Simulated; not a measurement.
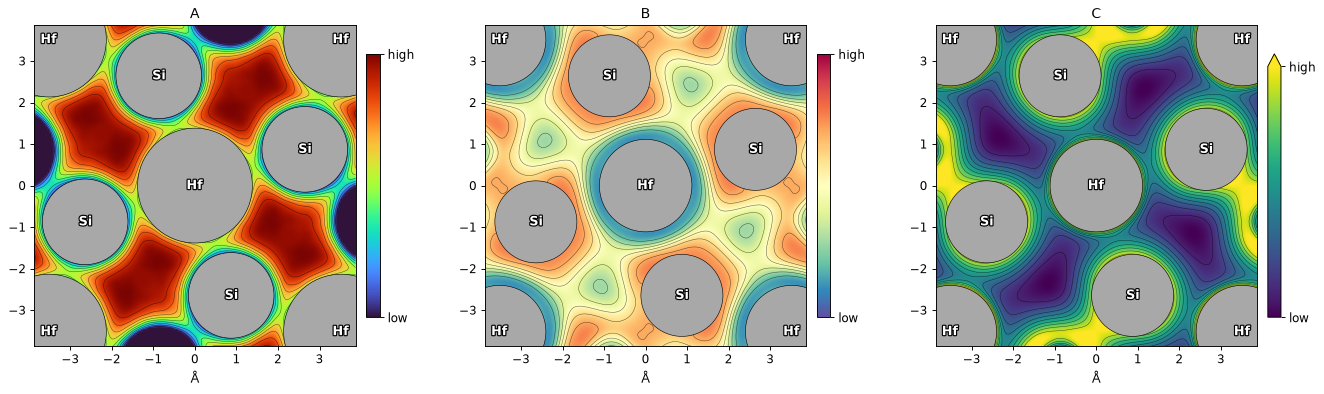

Hf3Si2: 3 fields on the (001) plane of the conventional cell, with unlabelled colour scales. Grey discs cover the atomic cores.

Space group P4/mbm; a cell that goes back to a database of computed crystals (as listed there, or changed since), not necessarily the ambient phase.

Level of theory: DFT PBE, scalar-relativistic, plane waves, PAW.

```xyz
10
Lattice="7.0333 0.0000 0.0000 0.0000 7.0333 0.0000 0.0000 0.0000 3.6695" Properties=species:S:1:pos:R:3 pbc="T T T"
Hf    4.7351    5.8148    1.8348
Hf    5.8148    2.2982    1.8348
Hf    2.2982    1.2184    1.8348
Hf    1.2184    4.7351    1.8348
Hf    3.5166    3.5166    0.0000
Hf    0.0000    0.0000    0.0000
Si    4.3893    0.8727    0.0000
Si    6.1606    4.3893    0.0000
Si    0.8727    2.6440    0.0000
Si    2.6440    6.1606    0.0000
```

**Match the panels to the quantities (electron localisation function, electrostatic potential energy of an electron and valence pseudo-density).**

Panel A: electrostatic potential energy of an electron (low next to the atoms, rising into the space between them). Panel B: electron localisation function. Panel C: valence pseudo-density. From the grid: Hf–Si (2.78 Å): the density is about 0.28 e/Å³ at the midpoint; the ELF peaks at about 0.75 in the valence shell of Si, 0.9 Å from its nucleus, and is about 0.30 at the midpoint.

Run time: the PBE cell relaxation behind this (10 atoms in its input) needed 3.4 min on 4 threads of Intel Xeon at 2.7 GHz, with a peak memory of 1.3 GiB. Command: `dft run input.yaml --threads 4 --pin off --max-ram 12288MiB --backend cpu --events-out ev --progress --plain --runs-dir out`. The host was shared, and the program was a development build.
